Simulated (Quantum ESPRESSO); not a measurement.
## Electronic-structure run of Cd2S (part 2 of 3)

The same run, continued: Cd2S (P3m1, 3 atoms in the cell); Kohn-Sham DFT of a periodic cell, r2SCAN, SG15 PBE 1.2, no spin polarisation (Quantum ESPRESSO 7.5); cutoff 952.4 eV, 6×6×4 k-mesh, fermi-dirac of 0.05 eV. The structure derives from a Materials Project entry.

Geometry of the input (Å; fractional positions):
```
3.9627  0.0000  0.0000
-1.9813  3.4318  0.0000
0.0000  0.0000  5.8092
Cd 0.3333  0.6667  0.9327
Cd 0.6667  0.3333  0.5787
S  0.3333  0.6667  0.3657
```

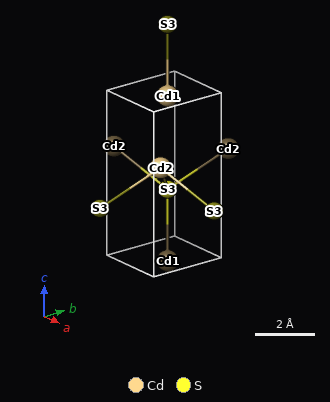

Fig. 1: The structure as given in the input (ball-and-stick view of the cell of the calculation, seen slightly off an axis; neighbours outside the cell are drawn fainter; atoms are numbered from 1 in the order of the input). An atom can appear more than once, as a periodic image.

The program's output, continued
```
     iteration #  9     ecut=    70.00 Ry     beta= 0.50
     Davidson diagonalization with overlap
     ethr =  8.41E-10,  avg # of iterations =  2.1

     total energy              =    -642.23108357 Ry
     estimated scf accuracy    <       0.00000003 Ry

     iteration # 10     ecut=    70.00 Ry     beta= 0.50
     Davidson diagonalization with overlap
     ethr =  7.30E-11,  avg # of iterations =  2.2

     End of self-consistent calculation

          k = 0.0000 0.0000 0.0000 (  5273 PWs)   bands (ev):

   -96.4431 -96.1286 -56.3819 -56.3819 -56.3747 -56.0792 -56.0778 -56.0778
    -4.3584   0.2391   0.2391   0.3440   0.3440   0.4018   0.6283   0.6330
     0.6330   1.0025   1.0025   4.3872   5.1636   8.1598   8.1598  12.4766
    14.3510  16.2716  16.2716  17.7877  17.7877  19.3095  19.9328  20.1694

          k = 0.0000 0.0000 0.1822 (  5231 PWs)   bands (ev):

   -96.4431 -96.1286 -56.3819 -56.3819 -56.3747 -56.0792 -56.0778 -56.0778
    -4.3034   0.1665   0.2334   0.2334   0.3199   0.3199   0.6671   0.6671
     0.7922   0.9973   0.9973   3.3158   6.9336   8.1981   8.1981  11.7340
    14.2792  16.0738  16.0738  17.4950  17.4950  18.9767  19.6272  20.6983

          k = 0.0000 0.0000-0.3644 (  5286 PWs)   bands (ev):

   -96.4431 -96.1286 -56.3819 -56.3819 -56.3747 -56.0793 -56.0778 -56.0778
    -4.2455  -0.0093   0.2308   0.2308   0.2954   0.2954   0.7004   0.7004
     0.8955   0.9903   0.9903   2.8399   8.2372   8.2372   8.7334  10.3605
    14.1653  15.8433  15.8433  17.4093  17.4093  18.1911  19.8800  20.3872

          k = 0.0000 0.2056 0.0000 (  5263 PWs)   bands (ev):

   -96.4431 -96.1286 -56.3821 -56.3819 -56.3747 -56.0792 -56.0780 -56.0779
    -4.2686   0.2281   0.2415   0.3440   0.4000   0.4650   0.6173   0.6462
     0.7111   0.9245   1.0090   4.6293   5.4139   7.2797   7.9246  12.9820
    14.3093  14.7506  16.0263  16.3196  17.8592  18.7664  19.5547  19.7761

          k = 0.0000 0.2056 0.1822 (  5260 PWs)   bands (ev):

   -96.4431 -96.1286 -56.3821 -56.3819 -56.3747 -56.0792 -56.0780 -56.0779
    -4.2156   0.1539   0.2411   0.2852   0.3312   0.3819   0.6651   0.6935
     0.8159   0.9286   1.0050   3.6444   6.7515   7.6380   7.9818  12.3032
    13.8304  15.0395  15.4466  16.1805  18.1071  18.6359  18.9571  20.7945

          k = 0.0000 0.2056-0.3644 (  5246 PWs)   bands (ev):

   -96.4431 -96.1286 -56.3821 -56.3819 -56.3747 -56.0792 -56.0780 -56.0779
    -4.1599   0.0048   0.2534   0.2574   0.3138   0.3479   0.6988   0.7205
     0.8688   0.9568   0.9885   3.2013   7.1435   8.0361   8.8268  11.1547
    13.6283  14.7605  15.1512  16.3718  17.9413  18.0027  19.8930  21.0381

          k = 0.0000 0.2056-0.1822 (  5260 PWs)   bands (ev):

   -96.4431 -96.1286 -56.3821 -56.3819 -56.3747 -56.0792 -56.0780 -56.0779
    -4.2157   0.1480   0.2499   0.2772   0.3521   0.3689   0.6794   0.6869
     0.8182   0.9236   0.9941   3.6455   6.8082   7.5879   7.9771  12.1350
    13.9939  14.9609  15.6338  16.6174  17.7458  18.2794  18.8174  20.8604

          k = 0.0000 0.4112 0.0000 (  5277 PWs)   bands (ev):

   -96.4431 -96.1286 -56.3825 -56.3821 -56.3746 -56.0792 -56.0784 -56.0780
    -4.0860   0.2304   0.2330   0.3402   0.4870   0.5226   0.6599   0.6891
     0.7852   0.9796   1.0186   4.7371   5.8479   6.7345   7.4850  11.3433
    12.9594  14.2866  15.4348  16.8419  17.5600  17.9446  18.8221  20.7872

          k = 0.0000 0.4112 0.1822 (  5265 PWs)   bands (ev):

   -96.4431 -96.1286 -56.3825 -56.3821 -56.3746 -56.0792 -56.0784 -56.0780
    -4.0368   0.1569   0.2489   0.3032   0.4047   0.5174   0.6338   0.6738
     0.8358   1.0096   1.0426   4.3997   5.5825   7.5738   7.9332  11.0155
    13.0697  14.2404  14.6406  16.4462  17.9136  18.4501  18.7228  20.8017

          k = 0.0000 0.4112-0.3644 (  5258 PWs)   bands (ev):

   -96.4431 -96.1286 -56.3825 -56.3820 -56.3746 -56.0792 -56.0784 -56.0780
    -3.9854   0.0214   0.2798   0.2866   0.3869   0.4794   0.6632   0.6931
     0.8614   0.9858   1.0327   4.1351   5.6638   7.6619   8.6852  11.1661
    12.3388  14.1787  14.6562  16.5655  16.9268  18.7314  19.4793  20.4981

          k = 0.0000 0.4112-0.1822 (  5265 PWs)   bands (ev):

   -96.4431 -96.1286 -56.3825 -56.3821 -56.3746 -56.0792 -56.0784 -56.0780
    -4.0370   0.1440   0.2561   0.2968   0.4217   0.4926   0.6980   0.7059
     0.8613   0.9410   0.9944   4.4058   5.6497   7.5691   7.9331  10.5577
    13.5394  14.7233  14.7942  16.0665  17.3840  18.4909  18.5325  21.0439

          k = 0.0000-0.6168 0.0000 (  5300 PWs)   bands (ev):

   -96.4430 -96.1286 -56.3828 -56.3821 -56.3746 -56.0792 -56.0786 -56.0781
    -3.9935   0.2190   0.2609   0.3135   0.4923   0.5861   0.5987   0.7042
     0.8597   1.0251   1.1568   4.3758   5.8613   7.2763   7.7403   9.6275
    12.3920  14.0552  15.1622  16.8384  17.3013  17.9755  19.7669  20.8347

          k = 0.0000-0.6168 0.1822 (  5278 PWs)   bands (ev):

   -96.4430 -96.1286 -56.3828 -56.3821 -56.3746 -56.0792 -56.0786 -56.0781
    -3.9462   0.1674   0.2491   0.3126   0.3823   0.5959   0.6481   0.6804
     0.8646   1.0061   1.1502   4.5611   5.3887   7.3780   8.4165   9.3746
    13.1535  14.2846  14.3362  15.9100  17.6234  18.6339  19.2241  20.7043

          k = 0.0000-0.6168-0.3644 (  5268 PWs)   bands (ev):

   -96.4430 -96.1286 -56.3828 -56.3821 -56.3746 -56.0792 -56.0786 -56.0781
    -3.8968   0.0358   0.2854   0.2895   0.3937   0.5887   0.6449   0.6531
     0.8712   0.9889   1.1451   4.7774   5.1140   7.4851   8.0286  10.6355
    12.6654  13.7977  15.0896  15.6942  16.7460  18.0979  20.1544  21.4355

          k = 0.1781 0.1028 0.0000 (  5263 PWs)   bands (ev):

   -96.4431 -96.1286 -56.3821 -56.3819 -56.3747 -56.0792 -56.0780 -56.0779
    -4.2686   0.2281   0.2415   0.3440   0.4000   0.4650   0.6173   0.6462
     0.7111   0.9245   1.0090   4.6293   5.4139   7.2797   7.9246  12.9820
    14.3093  14.7506  16.0263  16.3196  17.8592  18.7664  19.5547  19.7761

          k = 0.1781 0.1028 0.1822 (  5260 PWs)   bands (ev):

   -96.4431 -96.1286 -56.3821 -56.3819 -56.3747 -56.0792 -56.0780 -56.0779
    -4.2157   0.1480   0.2499   0.2772   0.3521   0.3689   0.6794   0.6869
     0.8182   0.9236   0.9941   3.6455   6.8082   7.5879   7.9771  12.1350
    13.9939  14.9609  15.6338  16.6174  17.7458  18.2794  18.8174  20.8617

          k = 0.1781 0.1028-0.3644 (  5246 PWs)   bands (ev):

   -96.4431 -96.1286 -56.3821 -56.3819 -56.3747 -56.0792 -56.0780 -56.0779
    -4.1599   0.0048   0.2534   0.2574   0.3138   0.3479   0.6988   0.7205
     0.8688   0.9568   0.9885   3.2013   7.1435   8.0361   8.8268  11.1547
    13.6283  14.7605  15.1512  16.3718  17.9413  18.0027  19.8930  21.0381

          k = 0.1781 0.1028-0.1822 (  5260 PWs)   bands (ev):

   -96.4431 -96.1286 -56.3821 -56.3819 -56.3747 -56.0792 -56.0780 -56.0779
    -4.2156   0.1539   0.2411   0.2852   0.3312   0.3819   0.6651   0.6935
     0.8159   0.9286   1.0050   3.6444   6.7515   7.6380   7.9818  12.3032
    13.8304  15.0395  15.4466  16.1805  18.1071  18.6359  18.9571  20.7945

          k = 0.1781 0.3084 0.0000 (  5282 PWs)   bands (ev):

   -96.4431 -96.1286 -56.3824 -56.3821 -56.3746 -56.0792 -56.0783 -56.0780
    -4.1322   0.2107   0.2469   0.3649   0.4621   0.4995   0.6442   0.7264
     0.7679   0.8920   1.0187   4.8229   5.8506   6.6969   7.3438  12.3820
    13.4157  14.1147  15.2341  16.3686  17.0892  18.2552  20.0457  20.4857

          k = 0.1781 0.3084 0.1822 (  5278 PWs)   bands (ev):

   -96.4431 -96.1286 -56.3824 -56.3821 -56.3746 -56.0792 -56.0783 -56.0780
    -4.0822   0.1588   0.2345   0.3363   0.3488   0.4935   0.6481   0.7511
     0.8097   0.9268   1.0120   4.2021   6.0296   7.3972   7.8353  11.7258
    13.2662  13.8684  15.4610  16.2468  17.1272  18.7433  19.7623  19.9990

          k = 0.1781 0.3084-0.3644 (  5260 PWs)   bands (ev):

   -96.4431 -96.1286 -56.3824 -56.3821 -56.3746 -56.0792 -56.0783 -56.0780
    -4.0296   0.0263   0.2645   0.2960   0.3346   0.4654   0.6574   0.7594
     0.8216   0.9544   1.0240   3.8528   6.1338   7.5084   8.8534  11.8365
    12.4970  13.0893  15.2351  16.3268  18.1740  19.0548  19.3865  20.3332

          k = 0.1781 0.3084-0.1822 (  5278 PWs)   bands (ev):

   -96.4431 -96.1286 -56.3824 -56.3821 -56.3746 -56.0792 -56.0783 -56.0780
    -4.0822   0.1588   0.2345   0.3363   0.3488   0.4935   0.6481   0.7511
     0.8097   0.9268   1.0120   4.2021   6.0296   7.3972   7.8353  11.7258
    13.2662  13.8684  15.4610  16.2468  17.1272  18.7433  19.7623  19.9990

          k = 0.1781 0.5140 0.0000 (  5283 PWs)   bands (ev):

   -96.4430 -96.1286 -56.3827 -56.3822 -56.3746 -56.0792 -56.0785 -56.0782
    -3.9947   0.1658   0.2942   0.3743   0.4733   0.5390   0.6481   0.7273
     0.8563   0.9781   1.1367   4.5986   5.9243   6.6495   7.6927  10.3870
    12.5381  13.4804  15.0268  15.9093  17.8252  18.5119  20.2680  21.6772

          k = 0.1781 0.5140 0.1822 (  5283 PWs)   bands (ev):

   -96.4430 -96.1286 -56.3827 -56.3822 -56.3746 -56.0792 -56.0785 -56.0782
    -3.9473   0.1922   0.2123   0.3430   0.3949   0.5516   0.6690   0.6949
     0.8571   0.9581   1.1697   4.6958   5.4749   6.8172   8.4247  10.1548
    12.2248  13.9935  14.7354  16.7660  17.2729  18.3664  19.6183  21.1254

          k = 0.1781 0.5140-0.3644 (  5284 PWs)   bands (ev):

   -96.4430 -96.1286 -56.3827 -56.3822 -56.3746 -56.0792 -56.0785 -56.0782
    -3.8978   0.0588   0.2542   0.3129   0.3960   0.5484   0.6454   0.7009
     0.8613   0.9345   1.1729   4.7524   5.3250   6.9528   8.4577  10.8186
    12.0640  13.3888  15.0881  16.3601  18.2266  18.5716  19.4291  20.1133

          k = 0.1781 0.5140-0.1822 (  5283 PWs)   bands (ev):

   -96.4430 -96.1286 -56.3827 -56.3822 -56.3746 -56.0792 -56.0785 -56.0782
    -3.9474   0.1889   0.2098   0.3401   0.4058   0.5374   0.6838   0.7182
     0.8681   0.9411   1.1430   4.6994   5.5047   6.7994   8.4707   9.9578
    12.3931  13.9235  15.1048  16.3686  17.2477  18.3627  19.6918  21.1103

          k = 0.1781-0.5140 0.0000 (  5283 PWs)   bands (ev):

   -96.4430 -96.1286 -56.3827 -56.3822 -56.3746 -56.0792 -56.0785 -56.0782
    -3.9947   0.1658   0.2942   0.3743   0.4733   0.5390   0.6481   0.7273
     0.8563   0.9781   1.1367   4.5986   5.9243   6.6495   7.6927  10.3870
    12.5381  13.4804  15.0268  15.9093  17.8252  18.5119  20.2680  21.6772

          k = 0.1781-0.5140 0.1822 (  5283 PWs)   bands (ev):

   -96.4430 -96.1286 -56.3827 -56.3822 -56.3746 -56.0792 -56.0785 -56.0782
    -3.9474   0.1889   0.2098   0.3401   0.4058   0.5374   0.6838   0.7182
     0.8681   0.9411   1.1430   4.6994   5.5047   6.7994   8.4707   9.9578
    12.3931  13.9235  15.1048  16.3686  17.2477  18.3627  19.6918  21.1103

          k = 0.1781-0.5140-0.3644 (  5284 PWs)   bands (ev):

   -96.4430 -96.1286 -56.3827 -56.3822 -56.3746 -56.0792 -56.0785 -56.0782
    -3.8978   0.0588   0.2542   0.3129   0.3960   0.5484   0.6454   0.7009
     0.8613   0.9345   1.1729   4.7524   5.3250   6.9528   8.4577  10.8186
    12.0640  13.3888  15.0881  16.3601  18.2266  18.5716  19.4291  20.1134

          k = 0.1781-0.5140-0.1822 (  5283 PWs)   bands (ev):

   -96.4430 -96.1286 -56.3827 -56.3822 -56.3746 -56.0792 -56.0785 -56.0782
    -3.9473   0.1922   0.2123   0.3430   0.3949   0.5516   0.6690   0.6949
     0.8571   0.9581   1.1697   4.6958   5.4749   6.8172   8.4247  10.1548
    12.2248  13.9935  14.7354  16.7660  17.2729  18.3664  19.6183  21.1254

          k = 0.1781-0.3084 0.0000 (  5282 PWs)   bands (ev):

   -96.4431 -96.1286 -56.3824 -56.3821 -56.3746 -56.0792 -56.0783 -56.0780
    -4.1322   0.2107   0.2469   0.3649   0.4621   0.4995   0.6442   0.7264
     0.7679   0.8920   1.0187   4.8229   5.8506   6.6969   7.3438  12.3820
    13.4157  14.1147  15.2341  16.3686  17.0892  18.2552  20.0457  20.4857

          k = 0.1781-0.3084 0.1822 (  5278 PWs)   bands (ev):

   -96.4431 -96.1286 -56.3824 -56.3821 -56.3746 -56.0792 -56.0783 -56.0780
    -4.0822   0.1588   0.2345   0.3363   0.3488   0.4935   0.6481   0.7511
     0.8097   0.9268   1.0120   4.2021   6.0296   7.3972   7.8353  11.7258
    13.2662  13.8684  15.4610  16.2468  17.1272  18.7433  19.7623  19.9990

          k = 0.1781-0.3084-0.3644 (  5260 PWs)   bands (ev):

   -96.4431 -96.1286 -56.3824 -56.3821 -56.3746 -56.0792 -56.0783 -56.0780
    -4.0296   0.0263   0.2645   0.2960   0.3346   0.4654   0.6574   0.7594
     0.8216   0.9544   1.0240   3.8528   6.1338   7.5084   8.8534  11.8365
    12.4970  13.0893  15.2351  16.3268  18.1740  19.0548  19.3865  20.3332

          k = 0.1781-0.3084-0.1822 (  5278 PWs)   bands (ev):

   -96.4431 -96.1286 -56.3824 -56.3821 -56.3746 -56.0792 -56.0783 -56.0780
    -4.0822   0.1588   0.2345   0.3363   0.3488   0.4935   0.6481   0.7511
     0.8097   0.9268   1.0120   4.2021   6.0296   7.3972   7.8353  11.7258
    13.2662  13.8684  15.4610  16.2468  17.1272  18.7433  19.7623  19.9990

          k = 0.1781-0.1028 0.0000 (  5263 PWs)   bands (ev):

   -96.4431 -96.1286 -56.3821 -56.3819 -56.3747 -56.0792 -56.0780 -56.0779
    -4.2686   0.2281   0.2415   0.3440   0.4000   0.4650   0.6173   0.6462
     0.7111   0.9245   1.0090   4.6293   5.4139   7.2797   7.9246  12.9820
    14.3093  14.7506  16.0263  16.3196  17.8592  18.7664  19.5547  19.7761

          k = 0.1781-0.1028 0.1822 (  5260 PWs)   bands (ev):

   -96.4431 -96.1286 -56.3821 -56.3819 -56.3747 -56.0792 -56.0780 -56.0779
    -4.2156   0.1539   0.2411   0.2852   0.3312   0.3819   0.6651   0.6935
     0.8159   0.9286   1.0050   3.6444   6.7515   7.6380   7.9818  12.3032
    13.8304  15.0395  15.4466  16.1805  18.1071  18.6359  18.9571  20.7947

          k = 0.1781-0.1028-0.3644 (  5246 PWs)   bands (ev):

   -96.4431 -96.1286 -56.3821 -56.3819 -56.3747 -56.0792 -56.0780 -56.0779
    -4.1599   0.0048   0.2534   0.2574   0.3138   0.3479   0.6988   0.7205
     0.8688   0.9568   0.9885   3.2013   7.1435   8.0361   8.8268  11.1547
    13.6283  14.7605  15.1512  16.3718  17.9413  18.0027  19.8930  21.0380

          k = 0.1781-0.1028-0.1822 (  5260 PWs)   bands (ev):

   -96.4431 -96.1286 -56.3821 -56.3819 -56.3747 -56.0792 -56.0780 -56.0779
    -4.2157   0.1480   0.2499   0.2772   0.3521   0.3689   0.6794   0.6869
     0.8182   0.9236   0.9941   3.6455   6.8082   7.5879   7.9771  12.1350
    13.9939  14.9609  15.6338  16.6174  17.7458  18.2794  18.8174  20.8604

          k = 0.3561 0.2056 0.0000 (  5277 PWs)   bands (ev):

   -96.4431 -96.1286 -56.3825 -56.3821 -56.3746 -56.0792 -56.0784 -56.0780
    -4.0860   0.2304   0.2330   0.3402   0.4870   0.5226   0.6599   0.6891
     0.7852   0.9796   1.0186   4.7371   5.8479   6.7345   7.4850  11.3433
    12.9594  14.2866  15.4348  16.8419  17.5600  17.9446  18.8221  20.7872

          k = 0.3561 0.2056 0.1822 (  5265 PWs)   bands (ev):

   -96.4431 -96.1286 -56.3825 -56.3821 -56.3746 -56.0792 -56.0784 -56.0780
    -4.0370   0.1440   0.2561   0.2968   0.4217   0.4926   0.6980   0.7059
     0.8613   0.9410   0.9944   4.4058   5.6497   7.5691   7.9331  10.5577
    13.5394  14.7233  14.7942  16.0665  17.3840  18.4909  18.5325  21.0440

          k = 0.3561 0.2056-0.3644 (  5258 PWs)   bands (ev):

   -96.4431 -96.1286 -56.3825 -56.3821 -56.3746 -56.0792 -56.0784 -56.0780
    -3.9854   0.0214   0.2798   0.2866   0.3869   0.4794   0.6632   0.6931
     0.8614   0.9858   1.0327   4.1351   5.6638   7.6619   8.6852  11.1661
    12.3388  14.1787  14.6562  16.5655  16.9268  18.7314  19.4793  20.4981

          k = 0.3561 0.2056-0.1822 (  5265 PWs)   bands (ev):

   -96.4431 -96.1286 -56.3825 -56.3821 -56.3746 -56.0792 -56.0784 -56.0780
    -4.0368   0.1569   0.2489   0.3032   0.4047   0.5174   0.6338   0.6738
     0.8358   1.0096   1.0426   4.3997   5.5825   7.5738   7.9332  11.0155
    13.0697  14.2404  14.6406  16.4462  17.9136  18.4501  18.7228  20.8017

          k = 0.3561 0.4112 0.0000 (  5283 PWs)   bands (ev):

   -96.4430 -96.1286 -56.3827 -56.3822 -56.3746 -56.0792 -56.0785 -56.0782
    -3.9947   0.1658   0.2942   0.3743   0.4733   0.5390   0.6481   0.7273
     0.8563   0.9781   1.1367   4.5986   5.9243   6.6495   7.6927  10.3870
    12.5381  13.4804  15.0268  15.9093  17.8252  18.5119  20.2680  21.6772

          k = 0.3561 0.4112 0.1822 (  5283 PWs)   bands (ev):
```

Cost: the r2SCAN band structure behind this (3 atoms in its input) took 5.3 min (wall time) on 2 MPI ranks of Intel Xeon Platinum 8488C (Sapphire Rapids). The host was shared with other jobs, which can slow a run.
